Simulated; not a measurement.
# A series of single points on Cr

System: Cr (Cmcm, 2 atoms in the cell).
Method: Kohn-Sham DFT of a periodic cell, LDA, all-electron LAPW, scalar-relativistic, spin-polarised.

The 7 runs differ only in the geometry, by an even scaling of the cell at fixed fractional positions. The structure derives from a Materials Project entry.

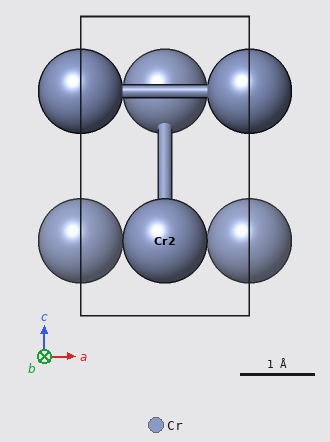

Figure 1. The structure of run 4 (ball-and-stick view of the cell 2 times as large as that of the calculation, set on its symmetry axes, along the b axis; atoms are numbered from 1 in the order of the input).

## Input of run 4
```yaml
crystal:
  lattice:
    - [1.147050505, -2.46702512, 0.0]
    - [1.147050505, 2.46702512, 0.0]
    - [0.0, 0.0, 4.06431074]
  atoms:
    - { symbol: Cr, position: [0.87053258, 0.12946742, 0.75], spin: 3.0 }
    - { symbol: Cr, position: [0.12946742, 0.87053258, 0.25], spin: 3.0 }
kpoints:
  mp_grid: { grid: [13, 13, 7] }
scf:
  occupations: { method: fermi_dirac, width: 0.05 }
hamiltonian:
  xc: lda
  pseudopotentials: { kind: all_electron, lapw: { basis_error: 0.001 } }
magnetization:
  spin_polarized: true
output:
  forces: true
  stress: true
  eigenvalues: true
```

Command:
```bash
dft run input.yaml --threads 2 --pin off --max-ram 6144MiB --backend cpu --events-out ev --progress --plain --runs-dir out
```

Run 2 differs from it as follows:
```diff
-    - [1.147050505, -2.46702512, 0.0]
-    - [1.147050505, 2.46702512, 0.0]
-    - [0.0, 0.0, 4.06431074]
+    - [1.1315479221, -2.4336828554, 0.0]
+    - [1.1315479221, 2.4336828554, 0.0]
+    - [0.0, 0.0, 4.0093808883]
```

## Results, with one run withheld

| run | volume per atom (Å³) | free energy per atom, from the lowest run given (meV) | pressure (GPa) |
| --- | --- | --- | --- |
| 1 | 10.811 | 4.38 | 7.69 |
| 2 | 11.041 | ? | ? |
| 3 | 11.271 | 0.00 | −4.21 |
| 4 | 11.501 | 9.73 | −9.25 |
| 5 | 11.731 | 26.32 | −13.78 |
| 6 | 11.961 | 49.09 | −17.85 |
| 7 | 12.191 | 77.38 | −21.50 |

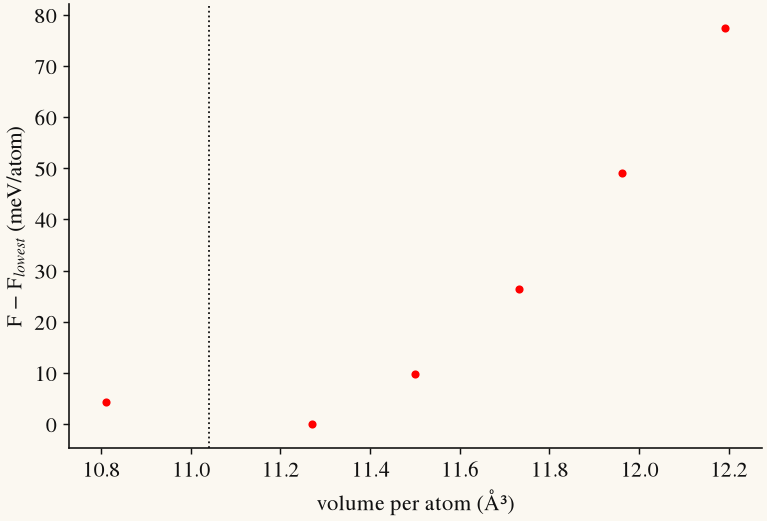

Figure 2. Free energy per atom of the runs given; the dotted line marks run 2.

What should run 2 give?

A cubic polynomial in V^(−2/3) (the Birch–Murnaghan form), fitted to the 6 runs given, misses them by under 0.01 meV per atom. With x = V^(−2/3) − 0.19557 Å⁻², it reads F = 13.515 − 5818.5 x + 5.3272e+05 x² + 3.2407e+05 x³ (meV per atom). At run 2 it gives −2.08 meV per atom, and the run itself gives −2.08. The slope of the fit gives a pressure −dF/dV of 1.42 GPa there, and the run prints 1.42 GPa. The fit has its minimum at 11.097 Å³ per atom, where V d²F/dV² gives 279 GPa. Cell shape and fractional positions are held, so this is the stiffness under even scaling; the relaxed bulk modulus wasn't computed.

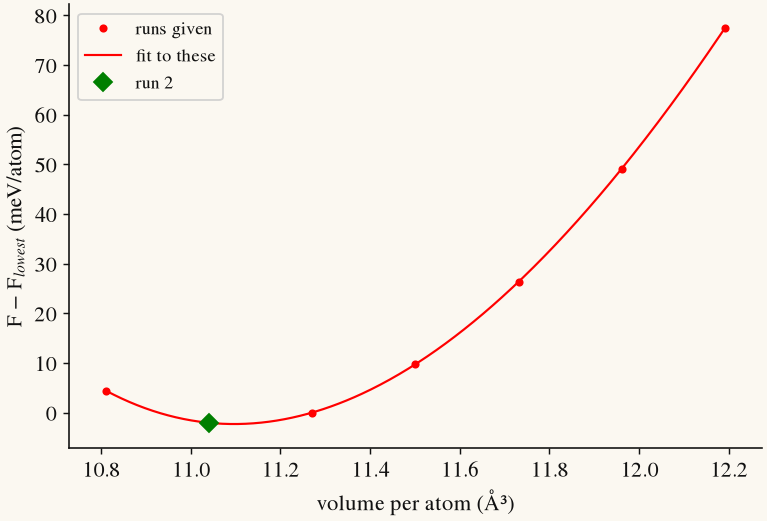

Figure 3. The fit and the withheld run.

## Output, shortened to warnings, some set-up lines, iterations and results (run 2)
```
WARN: the starting moments were not kept: the SCF closed with an absolute magnetisation of 1.2e-6 μB, where they sum to 6 μB in size (2 sites). That is at most 0.1 of that sum. Measured as dr2_m measures the in/out step, that magnetisation stands 1.6e-13 eV from none, at or under the dr2_threshold of 1.0e-7 eV: it is no larger than a step whose dr2_m would equal this threshold. The system may …
Basis set: ecut = 368.4622719002172 eV, 357 PW (Γ), FFT grids on a1+a2, a2, a3, exchange–correlation at level 2
Symmetry: 8 space group operations
k-points: 196 of 1183
Initial density: superposition of atomic densities (chi_scale 0.1, normalization cell)
[...]
SCF iter   1: F=—  HF=-57081.713984 eV  |F-HF|=—  |Δ(HF+E_count)|=         —  Δρ=1.57e-1 (↑1.57e-1 ↓1.16e-1)  dr2=8.93e-1  dr2_m=3.50e0  M=1.030 μB ∫|m|=1.031 μB  β_m=0.30  …
SCF iter   2: F=—  HF=-57081.454988 eV  |F-HF|=—  |Δ(HF+E_count)|=   2.59e-1  Δρ=1.07e-1 (↑1.07e-1 ↓8.62e-2)  dr2=2.60e-1  dr2_m=1.81e0  M=0.918 μB ∫|m|=0.919 μB  β_m=0.59  …
SCF iter   3: F=—  HF=-57082.041133 eV  |F-HF|=—  |Δ(HF+E_count)|=   5.86e-1  Δρ=4.05e-2 (↑4.05e-2 ↓2.31e-2)  dr2=2.75e-1  dr2_m=1.27e-1  M=0.292 μB ∫|m|=0.292 μB  β_m=0.54  …
SCF iter   4: F=—  HF=-57081.774162 eV  |F-HF|=—  |Δ(HF+E_count)|=         —  Δρ=6.30e-3 (↑6.30e-3 ↓4.07e-3)  dr2=6.05e-3  dr2_m=4.13e-3  M=0.089 μB ∫|m|=0.092 μB  β_m=0.77  …
SCF iter   5: F=—  HF=-57081.775068 eV  |F-HF|=—  |Δ(HF+E_count)|=   9.06e-4  Δρ=7.49e-4 (↑7.49e-4 ↓7.11e-4)  dr2=2.73e-5  dr2_m=8.23e-5  M=0.012 μB ∫|m|=0.017 μB  β_m=0.89  …
SCF iter   6: F=—  HF=-57081.775810 eV  |F-HF|=—  |Δ(HF+E_count)|=   7.43e-4  Δρ=1.71e-4 (↑1.10e-4 ↓1.71e-4)  dr2=3.91e-6  dr2_m=2.83e-6  M=0.001 μB ∫|m|=0.002 μB  β_m=0.94  …
SCF iter   7: F=—  HF=-57081.775826 eV  |F-HF|=—  |Δ(HF+E_count)|=   1.58e-5  Δρ=3.24e-5 (↑3.24e-5 ↓1.88e-5)  dr2=3.76e-7  dr2_m=5.08e-8  M=0.000 μB ∫|m|=0.000 μB  β_m=0.88  …
SCF iter   8: F=—  HF=-57081.775826 eV  |F-HF|=—  |Δ(HF+E_count)|=   1.54e-7  Δρ=5.89e-6 (↑5.43e-6 ↓5.89e-6)  dr2=1.69e-9  dr2_m=6.12e-9  M=0.000 μB ∫|m|=0.000 μB  β_m=0.92  …
SCF iter   9: F=—  HF=-57081.775826 eV  |F-HF|=—  |Δ(HF+E_count)|=   3.20e-9  Δρ=7.77e-7 (↑7.77e-7 ↓4.29e-7)  dr2=3.43e-10  dr2_m=9.79e-12  M=0.000 μB ∫|m|=0.000 μB  β_m=0.81 …
SCF iter  10: F=-57081.775826 eV  HF=-57081.775826 eV  |F-HF|=8.00e-11  |Δ(HF+E_count)|=  4.37e-11  Δρ=1.89e-7 (↑1.39e-7 ↓1.89e-7)  dr2=1.53e-11  dr2_m=7.35e-13  M=-0.000 μB …
SCF 1 converged in 10 iterations: F = -57081.775826 eV  dr2 = 1.53e-11
WARN: the starting moments were not kept: the SCF closed with an absolute magnetisation of 1.2e-6 μB, where they sum to 6 μB in size (2 sites). That is at most 0.1 of that sum. Measured as dr2_m measures the in/out step, that magnetisation stands 1.6e-13 eV from none, at or under the dr2_threshold …
SCF converged after 10 iterations
Magnetization: -0.0000 μB (14.0000 up, 14.0000 down)
Absolute magnetization: 0.0000 μB (∫|ρ↑−ρ↓|)
Spin contamination: 0.0000 ħ² per cell (⟨S²⟩ above its minimum at these occupations)
Per-site moments (μB) at R_I (Å): [(-4.2570664149366166e-7, 1.131547905238614), (-4.2570664149366166e-7, 1.131547905238614)]
Free energy (F): -57081.775826 eV
Harris-Foulkes:  -57081.775826 eV  (|F-HF|=8.00e-11)
Internal energy: -57081.753173 eV  (E = F + TS)
E sigma→0 (E₀):  -57081.764500 eV
Entropy (-TS):   -0.022653 eV (-11.327 meV/atom)
Fermi energy:    20.642442 eV
--- Per-component energies (eV) ---
  E_band       = -246.009009
  E_kinetic    = 57718.768558
  E_xc         = -2546.301894
  E_electrostatic = -112254.219837  (all electrons and nuclei)
  E_smearing   = -0.022653  (= −TS)
  E_closure    = 0.000000  (closes the sum)
  E_atoms      = -57061.099246  (free atoms, spherical and without spin; not in F)
[...]
```

The program warns: starting moments were lost or changed.

Time and hardware: 7 timed runs behind this (LDA single point; inputs of 2 atoms) took 72 to 81 s of wall time each (median 78 s), on 2 threads of Arm Neoverse N1. The hosts were shared, and the program was a development build.
